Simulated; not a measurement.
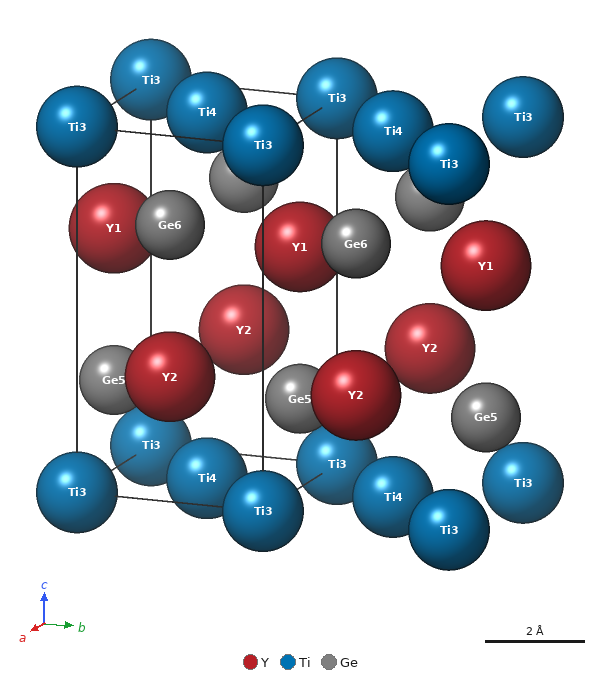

This is crystalline YTiGe (set up in P4/nmm). The picture is a spheres-only view of the cell of the calculation, repeated 1 × 2 × 1 with one cell outlined, seen slightly off an axis.

These are results of DFT r2SCAN, scalar-relativistic, plane waves, PAW, not measurements. Set-up: plane-wave cutoff 500 eV; k-point mesh 10 × 10 × 6; occupations gaussian; smearing width 0.1 eV; no spin polarisation.

Change: Uniaxial strain along c, +1.0 %, is applied. The a and b axes and the atoms are relaxed.

The input:
```yaml
crystal:
  lattice:
    - [4.0458519605, 0.0, 0.0]
    - [0.0, 4.0458519605, 0.0]
    - [0.0, 0.0, 7.7352381674]
  atoms:
    - { symbol: "Y", position: [0.5, 0.0, 0.6580395433] }
    - { symbol: "Y", position: [0.0, 0.5, 0.3419604567] }
    - { symbol: Ti, position: [0.0, 0.0, 0.0] }
    - { symbol: Ti, position: [0.5, 0.5, 0.0] }
    - { symbol: Ge, position: [0.5, 0.0, 0.2430586574] }
    - { symbol: Ge, position: [0.0, 0.5, 0.7569413426] }
basis:
  ecutwfc: 500
kpoints:
  mp_grid: { grid: [10, 10, 6] }
hamiltonian:
  xc: r2scan
scf:
  occupations: { method: gaussian, width: 0.1 }
output:
  forces: true
  stress: true
  eigenvalues: true
relax:
  adjacent_minimum: "off"
  f_tol: 0.008
  max_steps: 40
  cell: { stress_tol: 0.015, fix: [c, angles] }
```

Run as
```bash
dft run input.yaml --threads 1 --pin off --max-ram 2560MiB --backend cpu --events-out ev --progress --plain --runs-dir out
```

Q: Predict the response.

A: The drawn cell changes as follows: a = b 4.056 → 4.047 Å (−0.2 %), c 7.659 → 7.735 Å (+1.0 %); the volume changes by +0.6 %. The largest moves relative to the cell, 0.009 Å, are those of Y1 and Y2. Y1 goes along +c. By element the largest moves are Y 0.009 Å, Ge 0.005 Å. Ti stays in place. Some distances before and after: Ge–Y 3.178 → 3.224 Å, Ti–Ti 2.868 → 2.862 Å, Ge–Ti 2.753 → 2.759 Å, Ge–Y 2.966 → 2.961 Å. The space group stays P4/nmm (No. 129). The energy changes by less than 1 meV per atom. The pressure goes from 0.0 to −0.4 GPa. The principal stresses (compression positive) are −1.3 GPa along c and none across it. It is metallic before and after.

Wall time of the runs with 6 atoms in the input, where recorded: r2SCAN single point, 77 s; r2SCAN cell relaxation, 7.2 min. They ran on one thread of Arm Neoverse V1. The times give a sense of scale, and aren't a controlled comparison. The hosts were shared, so the times are rough. The program was a development build.
